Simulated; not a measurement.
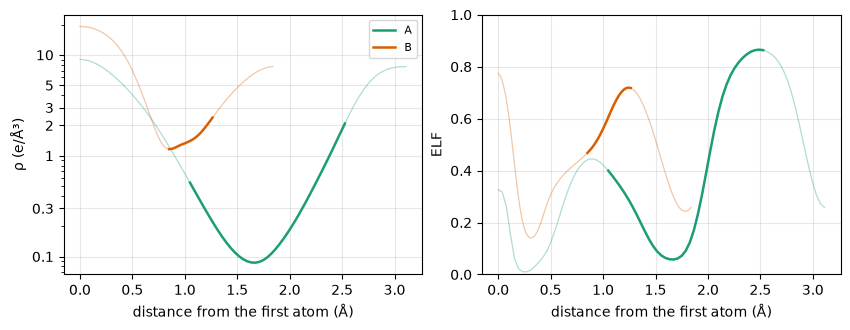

Figure 1: TlIO₃. Valence charge density (pseudo) and ELF along straight lines between neighbouring atoms. Thin, pale parts lie inside the atomic spheres.

Space group R3m; a structure from a database of computed crystals, not necessarily the ambient phase; changed on purpose from its base cell (all atoms moved at random, sigma 0.02 A a component; relaxed back).

All numbers below come from DFT PBE+D3(BJ), scalar-relativistic, plane waves, PAW.

In a PAW calculation such maps are meaningful between the atoms, not at the nuclei.

```
Tl I O
1.0
     6.54006    0.00000    0.00000
    -3.27003    5.66386    0.00000
     0.00000    0.00000    8.26114
Tl I O
3 3 9
Direct
  0.00000 0.00000 0.00283
  0.66667 0.33333 0.33616
  0.33333 0.66667 0.66950
  0.33328 0.66665 0.17403
  0.99995 0.99998 0.50737
  0.66662 0.33332 0.84070
  0.62197 0.81094 0.27596
  0.28863 0.14428 0.60930
  0.95530 0.47761 0.94263
  0.18888 0.81093 0.27594
  0.85555 0.14427 0.60928
  0.52221 0.47760 0.94261
  0.18882 0.37799 0.27598
  0.85549 0.71132 0.60931
  0.52215 0.04465 0.94265
```

Question: Which curve belongs to which contact (I–O and Tl–O)? The first atom named is at distance zero.

Answer: Curve A: Tl–O (3.11 Å): ρ is about 0.09 e/Å³ halfway; the ELF is about 0.05 at the midpoint: no shared electron pair shows on this line. Curve B: I–O (1.84 Å): ρ at the midpoint is about 1.2 e/Å³; the ELF peaks at about 0.70 in the valence shell of O, 0.6 Å from its nucleus, and is about 0.50 at the midpoint.

The PBE+D3(BJ) relaxation behind this (5 atoms in its input) took 92 s (wall time) on one thread of Intel Xeon 6975P-C (Granite Rapids), with a peak memory of 0.68 GiB. The command was `dft run input.yaml --threads 1 --pin off --max-ram 2560MiB --backend cpu --events-out ev --progress --plain --runs-dir out`. The host was shared with other jobs. The program was a development build.
